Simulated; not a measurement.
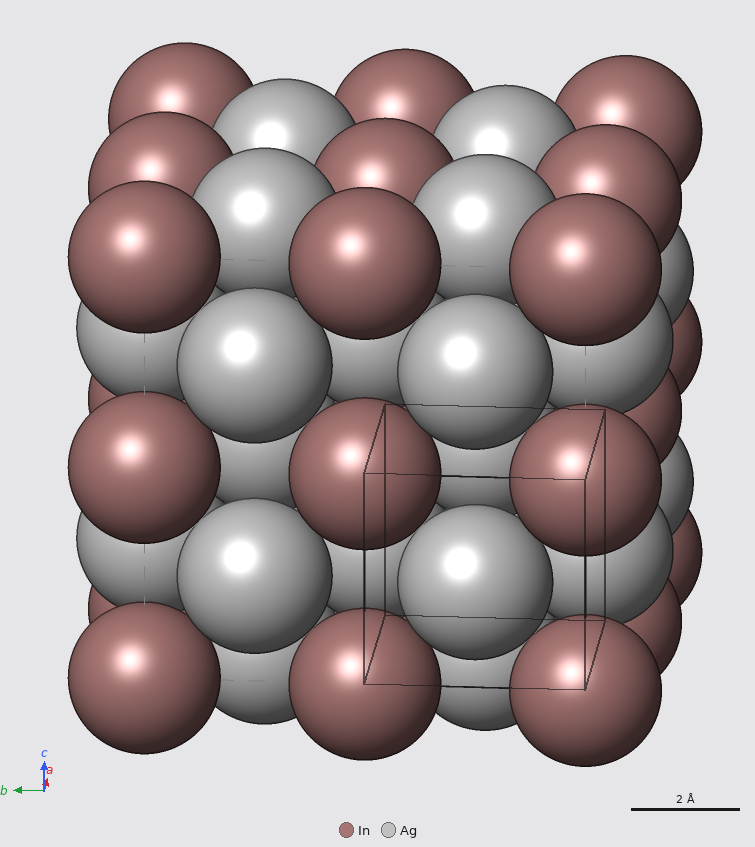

Crystal structure, space-filling style, seen from a general direction. The picture spans 2×2×2 cells, one conventional unit cell being drawn with solid lines.

InAg3, space group Pm-3m (No. 221), a = 4.11 Å, b = 4.11 Å, c = 4.11 Å, α = 90.00°, β = 90.00°, γ = 90.00°.

Results below were computed with DFT PBE, scalar-relativistic, plane waves, PAW; the settings were cutoff 420 eV, k-point mesh 10×10×10, Gaussian smearing of 0.1 eV, no spin polarisation.

> What is the band gap, if any?

No gap: in this calculation bands cross the Fermi level.

> What pressure does the calculation give for this cell?

The computed pressure is 9.3 GPa (compressed: it would expand).

Starting structure: a structure as deposited in the Crystallography Open Database. The cell was then strained or its atoms displaced on purpose. It was run through an electronic-structure code as a DFT input.

At this level of theory the cell isn't at rest (compressed, at 9 GPa), so its distances can differ from those at equilibrium, the more so the softer the solid.

The PBE single point behind this (4 atoms in its input) needed 8.2 s of wall time on one thread (processor not recorded). The program was a development build.
